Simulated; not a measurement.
# Single-point calculation of Ta2O5 (part 2 of 2)

Continued. System: Ta2O5 (slab, 21 atoms in the cell). Method: DFT PBEsol, scalar-relativistic, plane waves, PAW, no spin polarisation; cutoff 420 eV, 7×4×1 k-mesh, Gaussian smearing of 0.05 eV. The structure derives from a Materials Project entry. It belongs to a series of runs on one base structure; here: (1 0 -1) slab cut from the bulk.

Geometry of the input (Å; fractional positions):
```
3.8598  0.0000  0.0000
0.0000  6.7837  0.0000
0.0000  0.0000  24.6827
O  0.0000  0.7601  0.3039
O  0.5000  0.0639  0.3287
Ta 0.0000  0.0704  0.3291
O  0.0000  0.3391  0.3509
Ta 0.0000  0.6078  0.3726
O  0.5000  0.6143  0.3730
O  0.0000  0.9181  0.3979
O  0.0000  0.5992  0.4530
O  0.5000  0.9030  0.4778
Ta 0.0000  0.9095  0.4783
O  0.0000  0.1782  0.5000
Ta 0.0000  0.4469  0.5217
O  0.5000  0.4534  0.5222
O  0.0000  0.7572  0.5470
O  0.0000  0.4383  0.6021
O  0.5000  0.7421  0.6270
Ta 0.0000  0.7486  0.6274
O  0.0000  0.0173  0.6491
Ta 0.0000  0.2860  0.6709
O  0.5000  0.2925  0.6713
O  0.0000  0.5963  0.6961
```

Output, continued:
```
--- Forces (eV/Å), atoms counted from 1 ---
  atom   1  O      0.00000000     1.80919741     1.52434138
  atom   2  O      0.00000000     0.55148681    -1.40340695
  atom   3  Ta     0.00000000    -4.43181890     2.88261319
  atom   4  O      0.00000000    -1.57925663    -0.58208628
  atom   5  Ta     0.00000000     1.96134787    -2.98275750
  atom   6  O      0.00000000    -0.23240996     0.46075333
  atom   7  O      0.00000000     1.70287177    -0.96786671
  atom   8  O      0.00000000     0.10647797     0.70877532
  atom   9  O      0.00000000     0.07576959    -0.12735287
  atom  10  Ta     0.00000000    -0.39204050     0.83470555
  atom  11  O      0.00000000    -0.00000386    -0.00000269
  atom  12  Ta     0.00000000     0.39203917    -0.83466053
  atom  13  O      0.00000000    -0.07576898     0.12734900
  atom  14  O      0.00000000    -0.10647212    -0.70881866
  atom  15  O      0.00000000    -1.70286724     0.96780544
  atom  16  O      0.00000000     0.23242743    -0.46078835
  atom  17  Ta     0.00000000    -1.96136957     2.98283683
  atom  18  O      0.00000000     1.57921396     0.58206099
  atom  19  Ta     0.00000000     4.43190638    -2.88255611
  atom  20  O      0.00000000    -0.55151634     1.40338398
  atom  21  O      0.00000000    -1.80918873    -1.52435863
  max |Σ_I F_I| component: 3.03e-5 eV/Å
--- Band table (eV; the first three rows and the last of 12) ---
  k-point 0: bands = ["-68.6725", "-68.6725", "-67.9464", "-67.9418", "-67.2977", "-67.2977", "-35.4217", "-35.4216", "-35.0898", "-35.0898", "-35.0892", "-35.0892", "-34.7305", "-34.6574", "-34.6333", "-34.5118", "-34.3910", "-34.3783", "-34.0832", "-34.0802", "-33.8801", "-33.8792", "-33.7773", "-33.7772", "-18.5247", "-18.2593", "-17.9776", "-17.8582", "-17.6753", "-17.5181", "-17.2949", "-17.2319", "-17.1643", "-17.1541", "-17.0417", "-16.7032", "-16.6959", "-15.4156", "-15.4037", "-6.3581", "-6.0310", "-5.4781", "-5.4711", "-5.2922", "-5.2589", "-4.8643", "-4.5728", "-3.9850", "-3.7940", "-3.6639", "-3.5884", "-3.5279", "-3.4276", "-3.3763", "-3.0505", "-3.0186", "-2.9839", "-2.8126", "-2.6846", "-2.5278", "-2.5097", "-2.4365", "-2.2726", "-2.1429", "-2.1247", "-2.0252", "-1.8376", "-1.7548", "-1.6024", "-1.5709", "-1.4444", "-1.3878", "-1.2160", "-1.1523", "-1.1056", "-1.0672", "-0.9537", "-0.9147", "-0.8381", "-0.8240", "-0.7099", "-0.6313", "-0.3404", "-0.3124", "1.6092", "1.7500", "2.2772", "2.2828", "2.3279", "2.3987", "2.4657", "2.6914", "3.0866", "3.1326", "3.1697", "3.7301", "3.8037", "4.2701", "4.3831", "4.5173", "4.6871", "4.8378", "4.8654", "5.3240", "5.6842"]
  k-point 1: bands = ["-68.6725", "-68.6725", "-67.9462", "-67.9420", "-67.2977", "-67.2977", "-35.4216", "-35.4216", "-35.0892", "-35.0892", "-35.0869", "-35.0869", "-34.7139", "-34.6589", "-34.6306", "-34.5310", "-34.3895", "-34.3797", "-34.0857", "-34.0835", "-33.8807", "-33.8799", "-33.7773", "-33.7772", "-18.4535", "-18.2094", "-17.9670", "-17.8848", "-17.6542", "-17.5081", "-17.3334", "-17.2964", "-17.1838", "-17.1589", "-17.0317", "-16.7122", "-16.6925", "-15.4315", "-15.4147", "-6.3121", "-6.0642", "-5.8315", "-5.6651", "-5.4793", "-5.2078", "-4.5781", "-4.2662", "-3.9868", "-3.8590", "-3.6578", "-3.5544", "-3.4012", "-3.3291", "-3.0560", "-3.0230", "-2.9897", "-2.9611", "-2.8917", "-2.7740", "-2.5259", "-2.4676", "-2.4180", "-2.2973", "-2.1976", "-2.1355", "-2.0328", "-1.7807", "-1.6966", "-1.6815", "-1.5826", "-1.3835", "-1.3800", "-1.2320", "-1.1440", "-1.1241", "-1.0950", "-1.0285", "-0.9214", "-0.8619", "-0.8543", "-0.7002", "-0.6002", "-0.4225", "-0.3702", "1.5636", "1.7549", "2.2065", "2.2195", "2.2625", "2.3666", "2.5846", "2.7562", "3.0465", "3.1380", "3.2411", "3.7686", "3.8989", "4.2848", "4.4184", "4.4762", "4.5923", "4.7487", "4.9237", "5.3267", "5.8216"]
  k-point 2: bands = ["-68.6725", "-68.6725", "-67.9460", "-67.9422", "-67.2977", "-67.2977", "-35.4216", "-35.4216", "-35.0892", "-35.0892", "-35.0840", "-35.0840", "-34.6907", "-34.6676", "-34.6204", "-34.5571", "-34.3875", "-34.3818", "-34.0882", "-34.0869", "-33.8813", "-33.8806", "-33.7773", "-33.7772", "-18.3654", "-18.1485", "-17.9678", "-17.9262", "-17.6242", "-17.5009", "-17.3948", "-17.3243", "-17.2248", "-17.1545", "-17.0315", "-16.7201", "-16.6900", "-15.4471", "-15.4258", "-6.2453", "-6.1287", "-6.0254", "-5.8062", "-5.5792", "-5.3218", "-4.0929", "-4.0807", "-3.9642", "-3.8602", "-3.6483", "-3.5221", "-3.4636", "-3.2618", "-3.0637", "-3.0437", "-2.9955", "-2.9673", "-2.9026", "-2.7255", "-2.4513", "-2.4344", "-2.4200", "-2.3169", "-2.2535", "-2.1463", "-2.0412", "-1.7687", "-1.7164", "-1.5629", "-1.5282", "-1.3624", "-1.3523", "-1.2674", "-1.2534", "-1.0896", "-1.0876", "-1.0708", "-0.9483", "-0.8068", "-0.8029", "-0.6701", "-0.6047", "-0.5049", "-0.4342", "1.5243", "1.7549", "2.1081", "2.1689", "2.2335", "2.2375", "2.6503", "2.7337", "2.9380", "3.1444", "3.4675", "3.7284", "4.0313", "4.2594", "4.3594", "4.5753", "4.6029", "4.6720", "4.8848", "5.3425", "5.9159"]
  k-point 11: bands = ["-68.6719", "-68.6719", "-67.9455", "-67.9417", "-67.2971", "-67.2971", "-35.4165", "-35.4165", "-35.2050", "-35.2050", "-35.0788", "-35.0788", "-34.6852", "-34.6621", "-34.6152", "-34.5520", "-34.5043", "-34.4976", "-34.0829", "-34.0816", "-33.8958", "-33.8957", "-33.8759", "-33.8753", "-18.2553", "-18.0308", "-17.5758", "-17.4224", "-17.3553", "-17.3308", "-17.0876", "-16.4828", "-16.4826", "-15.8102", "-15.7494", "-15.4432", "-15.4178", "-15.2774", "-15.2749", "-6.4403", "-6.4397", "-6.1949", "-6.0906", "-5.9758", "-5.7878", "-5.7724", "-5.7288", "-5.5127", "-5.3045", "-5.2707", "-5.2299", "-5.1347", "-5.0129", "-4.7235", "-4.5796", "-4.4669", "-4.4624", "-3.9746", "-3.9366", "-3.8964", "-3.8654", "-3.6672", "-3.4821", "-3.4248", "-3.3053", "-3.2149", "-2.8873", "-2.7864", "-2.6647", "-2.6283", "-2.4142", "-1.8104", "-1.6241", "-1.5685", "-1.4352", "-1.0520", "-0.9857", "-0.9602", "-0.7357", "-0.6348", "-0.6168", "-0.5199", "0.3162", "0.3320", "2.2509", "2.2969", "2.8318", "3.1375", "3.9042", "4.4901", "4.5236", "4.7726", "4.9658", "5.0222", "5.0229", "5.1581", "5.4840", "5.5677", "5.6286", "6.0754", "6.2274", "6.2452", "6.3614", "6.4156", "6.4674"]
```

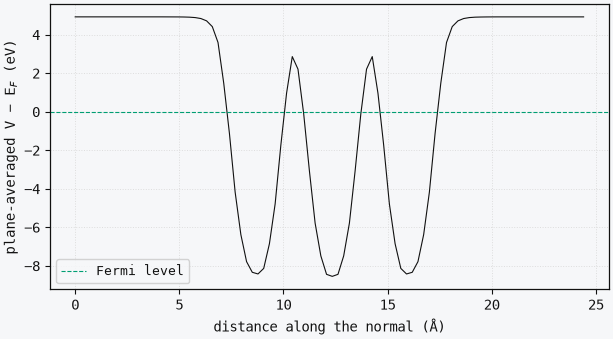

*Plane average of the electrostatic potential energy of an electron across the cell, from the Fermi level.*

The vacuum level lies 4.93 eV above the Fermi level.

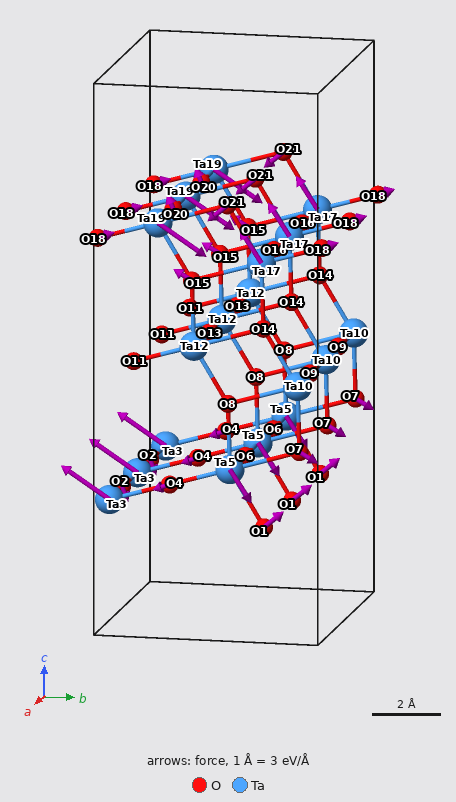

*Forces on the atoms as pink arrows (ball-and-stick view of the 2 × 1 repeat of the cell, with the vacuum cut short, seen slightly off an axis; atoms are numbered from 1 in the order of the input); the smallest are left out.*

The largest act on Ta3, Ta19 (5.29 eV/Å); Ta5, Ta17 (3.57 eV/Å); O1, O21 (2.37 eV/Å); O7, O15 (1.96 eV/Å), among others. The geometry is not a stationary point of this energy.

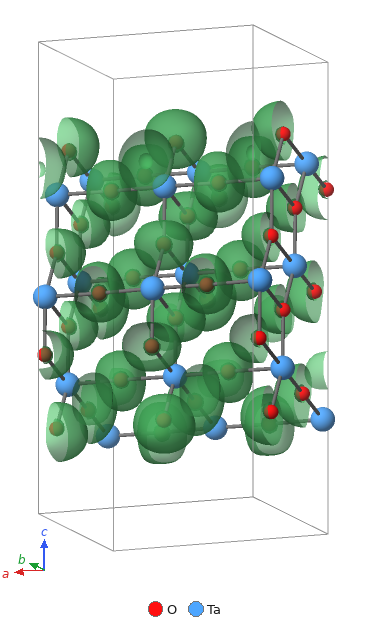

*Isosurface of the electron localisation function at 0.6 (green), seen at an oblique angle. Core shells and regions of very low density are left out. Sticks mark near contacts.*

Profiles from the grid: Ta–O (1.90 Å): the ELF peaks at about 0.80 in the valence shell of O, 0.5 Å from its nucleus, and drops to about 0.25 between the two atoms. Ta–O (1.98 Å): the ELF peaks at about 0.85 in the valence shell of O, 0.6 Å from its nucleus, and drops to about 0.20 between the two atoms. The plotted fields are those of the smooth pseudo-waves, so they aren't physical inside the PAW spheres.

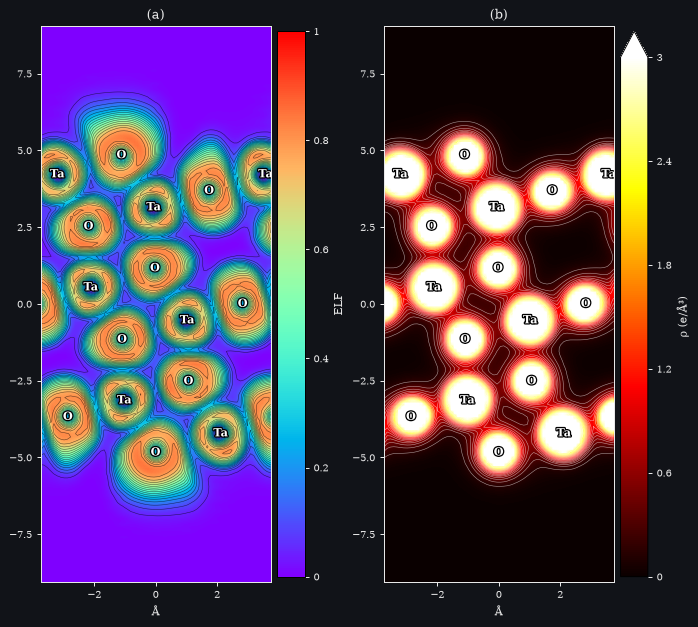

*(a) ELF; (b) valence charge density (pseudo) on the (100) plane of the calculation cell, a cut from vacuum to vacuum.*

The section cuts through O and Ta sites. Ta–O (1.90 Å): the density is about 1.1 e/Å³ at the midpoint; the ELF peaks at about 0.80 in the valence shell of O, 0.5 Å from its nucleus, and drops to about 0.25 between the two atoms. Ta–O (1.98 Å): the density is about 0.88 e/Å³ at the midpoint; the ELF peaks at about 0.85 in the valence shell of O, 0.6 Å from its nucleus, and drops to about 0.20 between the two atoms. Ta–O (2.20 Å): ρ is about 0.56 e/Å³ halfway; the ELF peaks at about 0.80 in the valence shell of O, 0.6 Å from its nucleus, and drops to about 0.20 between the two atoms. The density dies away to nearly zero in the vacuum. The strong features right at Ta lie inside the PAW spheres (semicore, d or f shells) and say nothing about bonding.

The PBEsol single point behind this (21 atoms in its input) took 58 s on 4 threads of Intel Xeon at 2.5 GHz (Skylake/Cascade Lake), with a peak memory of 1.8 GiB. The command was `dft run input.yaml --threads 4 --pin off --max-ram 9216MiB --backend cpu --events-out ev --progress --plain --runs-dir out`. The host was shared, so the time is rough. The program was a development build.
